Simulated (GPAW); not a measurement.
Input of the run:

```python
import numpy as np
from ase import Atoms
from ase.dft.bandgap import bandgap
from ase.io import write
from ase.units import GPa
from gpaw import GPAW, PW
from gpaw.spinorbit import soc_eigenstates

atoms = Atoms(['Sn', 'Sn'],
              cell=[[-2.9401404553, 2.9401404553, 1.5993019889],
                    [2.9401404553, -2.9401404553, 1.5993019889],
                    [2.9401404553, 2.9401404553, -1.5993019889]],
              scaled_positions=[[0.0, 0.0, 0.0],
                                [0.75, 0.25, 0.5]],
              pbc=True)

calc = GPAW(mode=PW(600),
            xc='MGGA_X_R2SCAN+MGGA_C_R2SCAN',
            kpts={'size': (7, 7, 7), 'gamma': True},
            occupations={'name': 'fermi-dirac', 'width': 0.05},
            nbands=24,
            convergence={'density': 1e-05, 'energy': 1e-05},
            maxiter=150,
            txt='gpaw.txt')
atoms.calc = calc
energy = atoms.get_potential_energy()
forces = atoms.get_forces()
stress = atoms.get_stress()
calc.write('gs.gpw')
write('result.traj', atoms)
print(f'Energy: {energy:.6f} eV')
print('Forces (eV/A):')
print(forces.round(4))
print('Stress (GPa):', (stress / GPa).round(3))
print('Fermi level:', round(calc.get_fermi_level(), 4), 'eV')
print(f'Gap: {bandgap(calc)[0]:.4f} eV, direct: {bandgap(calc, direct=True)[0]:.4f} eV')

path = atoms.cell.bandpath('GXMGZPNZ1M,XP', npoints=100, eps=1e-4)
bs_calc = calc.fixed_density(kpts=path, symmetry='off', nbands=37,
                             convergence={'bands': 'CBM+6.0', 'eigenstates': 1e-6}, txt='bands.txt')
bs = bs_calc.band_structure()
bs.write('bs.json')
print(f'Gap on the path: {bandgap(bs_calc)[0]:.4f} eV')

soc = soc_eigenstates(bs_calc, theta=0, phi=0, ignore_xc_potential=True)
np.savetxt('soc_bands.dat', soc.eigenvalues(), fmt='%.4f')
mesh = soc_eigenstates('gs.gpw', theta=0, phi=0, ignore_xc_potential=True)
np.savetxt('soc_mesh.dat', mesh.eigenvalues(), fmt='%.4f')
print('Fermi level with spin-orbit coupling:', round(mesh.fermi_level, 4), 'eV')
```

System: Sn, space group I4_1/amd (No. 141), 2 atoms in the primitive cell.

Computed with GPAW 26.7.0: r2SCAN, GPAW PAW data sets (gpaw-data 1.2.1), spin-orbit coupling, no magnetisation, 7×7×7 k mesh, 600 eV cutoff, Fermi-Dirac smearing of 0.05 eV.

Predict the main features of the band structure. The path is Γ–X–M–Γ–Z–P–N–Z1–M|X–P.

A metal: 8 spinor bands cross the Fermi level along this path (the two partners of a degenerate pair count as two). Bands cross the Fermi level on Γ–X, X–M, M–Γ, Γ–Z, Z–P, P–N, Z1–M and X–P, and not on N–Z1. At P the nearest levels lie 3.57 eV below and 3.52 eV above the Fermi level.

Spin-orbit coupling was added after a scalar SCF, so levels and gaps hold it while energy, forces, pressure and moments don't. This program's spin-orbit splittings come out too wide for heavy elements. The PAW data sets were made with another functional. The k mesh is thin for a metal, so its Fermi level is uncertain by some hundredths of an eV. Bands are joined in order of energy, so crossings between the computed points show as kinks or gaps. In reduced coordinates of the cell that was run, X is (0, 0, 0.5), M is (−0.5, 0.5, 0.5), Z is (0.324, 0.324, −0.324), P is (0.25, 0.25, 0.25), N is (0, 0.5, 0) and Z1 is (−0.324, 0.676, 0.324).

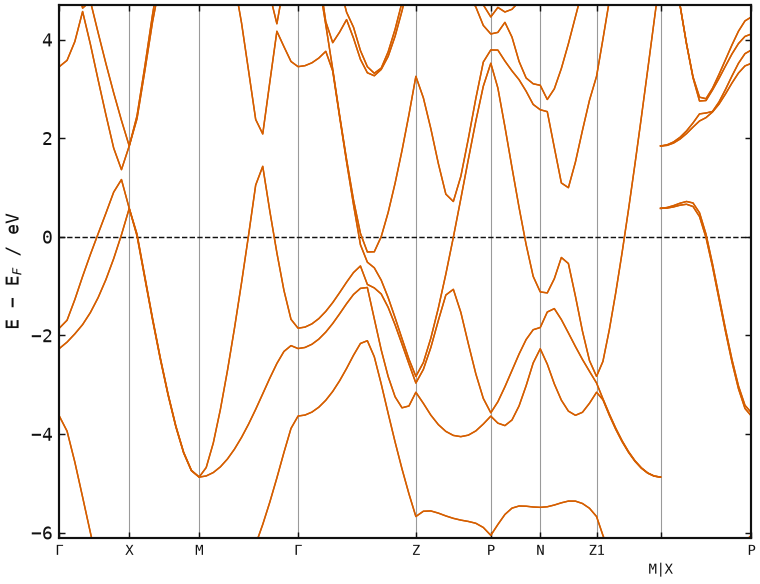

Band structure. Energies are counted from the Fermi level.

Time and hardware: the r2SCAN band structure behind this (2 atoms in its input) took 7.1 min (wall time) on one thread of Arm Neoverse V1. The host was shared with other jobs, which can slow a run.
